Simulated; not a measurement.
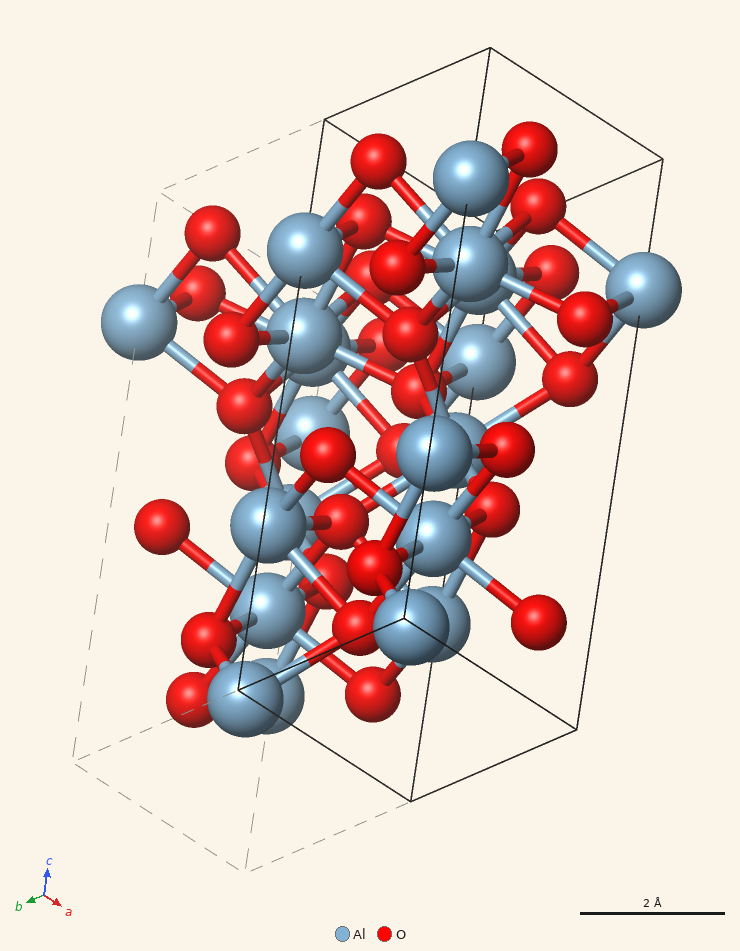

Drawn in the ball-and-stick manner and seen from a general direction. The simulation cell (solid box) is repeated to 1×2×1 cells.

Input file:
```yaml
crystal:
  lattice:
    - [-4.7713290765, 0.0, 0.0]
    - [-2.3856645382, -4.13209219, 0.0]
    - [-2.3856645382, -1.3773640633, 9.3618003312]
  atoms:
    - { symbol: Al, position: [0.0145760782, 0.0145760782, 0.7750217655] }
    - { symbol: Al, position: [0.5056746564, 0.5056746564, 0.3017260309] }
    - { symbol: Al, position: [0.2512239455, 0.2512239455, 0.0650781635] }
    - { symbol: Al, position: [0.7601253673, 0.7601253673, 0.5383738982] }
    - { symbol: Al, position: [0.1595616196, 0.1595616196, 0.3400651411] }
    - { symbol: Al, position: [0.6684630414, 0.6684630414, 0.8133608758] }
    - { symbol: Al, position: [0.3606891149, 0.3606891149, 0.7366826552] }
    - { symbol: Al, position: [0.8517876931, 0.8517876931, 0.2633869206] }
    - { symbol: O, position: [1.0127344954, 0.6249055025, 0.8815396224] }
    - { symbol: O, position: [0.5038330736, 0.1160040807, 0.4082438877] }
    - { symbol: O, position: [0.8953452321, 0.2206803548, 0.195208174] }
    - { symbol: O, position: [0.4042466538, 0.7295817765, 0.6685039087] }
    - { symbol: O, position: [0.2206803548, 0.5075162392, 0.195208174] }
    - { symbol: O, position: [0.7295817765, 0.0164176609, 0.6685039087] }
    - { symbol: O, position: [0.2995703798, 1.0127344954, 0.8815396224] }
    - { symbol: O, position: [0.790668958, 0.5038330736, 0.4082438877] }
    - { symbol: O, position: [0.6249055025, 0.2995703798, 0.8815396224] }
    - { symbol: O, position: [0.1160040807, 0.790668958, 0.4082438877] }
    - { symbol: O, position: [0.5075162392, 0.8953452321, 0.195208174] }
    - { symbol: O, position: [0.0164176609, 0.4042466538, 0.6685039087] }
basis:
  ecutwfc: 420
kpoints:
  mp_grid: { grid: [6, 6, 3] }
hamiltonian:
  xc: lda
scf:
  occupations: { method: gaussian, width: 0.05 }
output:
  forces: true
  stress: true
  eigenvalues: true
```
Run as:
```sh
dft run input.yaml --threads 2 --pin off --max-ram 5120MiB --backend cpu --events-out ev --progress --plain --runs-dir out
```

Level of theory and settings: DFT LDA, scalar-relativistic, plane waves, PAW, an energy cutoff of 420 eV, k-grid 6×6×3, Gaussian smearing of 0.05 eV, no spin polarisation.

What is the electronic character?

An insulator at this level, with a gap of 4.22 eV on the k-mesh (the true edges may lie between mesh points, so the gap can be somewhat smaller).

Under what pressure is the structure?

The computed pressure is -4.1 GPa (stretched: it would shrink). The stress isn't hydrostatic: its largest component is 11.8 GPa in size.

Provenance: a structure listed in the Materials Project. The cell was then strained or its atoms displaced on purpose. A calculation with the program used it as input.

At this level of theory the cell isn't at rest (stretched, at -4 GPa and force components up to 3.9 eV/Å), so its distances can differ from those at equilibrium, the more so the softer the solid.

Run time: the LDA single point behind this (20 atoms in its input) took 34 s of wall time on 2 threads of Intel Xeon Platinum 8259CL (Skylake/Cascade Lake), with a peak memory of 0.81 GiB. The host was shared with other jobs. The program was a development build.
